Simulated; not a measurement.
Start from this file.

```xyz
4
Lattice="3.0687 0.0000 0.0000 0.0000 3.0687 0.0000 0.0000 0.0000 4.3121" Properties=species:S:1:pos:R:3 pbc="T T T"
Al    1.5344    1.5344    2.1561
Ga    0.0000    0.0000    0.0000
N     1.5344    0.0000    3.1829
N     0.0000    1.5344    1.1292
```

### Say what kind of structure these coordinates give.

Formula: AlGaN2. The lattice is primitive tetragonal and the space group P-4m2 (No. 115). Atoms per cell: 4 (1 Al, 1 Ga, 2 N). The coordination shell of Al holds four N in a tetrahedral arrangement at 1.85 Å. Each Ga is bonded to four N in a tetrahedral arrangement at 1.91 Å. About every N there are two Al and two Ga in a tetrahedral arrangement (1.85 Å to Al, 1.91 Å to Ga). The bonds build a three-dimensional framework.

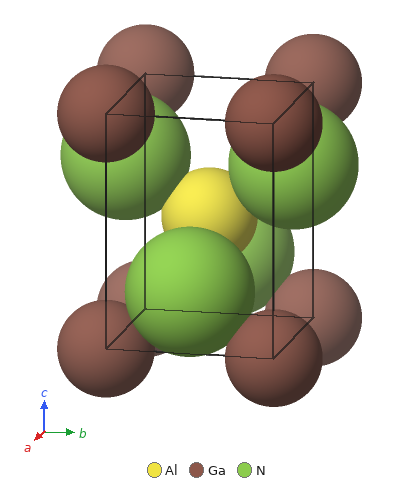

Crystal structure, space-filling style, seen slightly off an axis. The parallelepiped is the conventional unit cell. Colours: aluminium yellow, gallium brown, nitrogen green.

Starting structure: a structure listed in the Materials Project. The cell was then strained or its atoms displaced on purpose. The program was used for an electronic-structure calculation on it.

The PBE phonon run behind this took 1.7 min on one thread of Intel Xeon Platinum 8375C (Ice Lake), with a peak memory of 0.92 GiB. The command was `dft run input.yaml --threads 1 --pin off --max-ram 3072MiB --backend cpu --events-out ev --progress --plain --runs-dir out`. The host was shared, and the program was a development build.
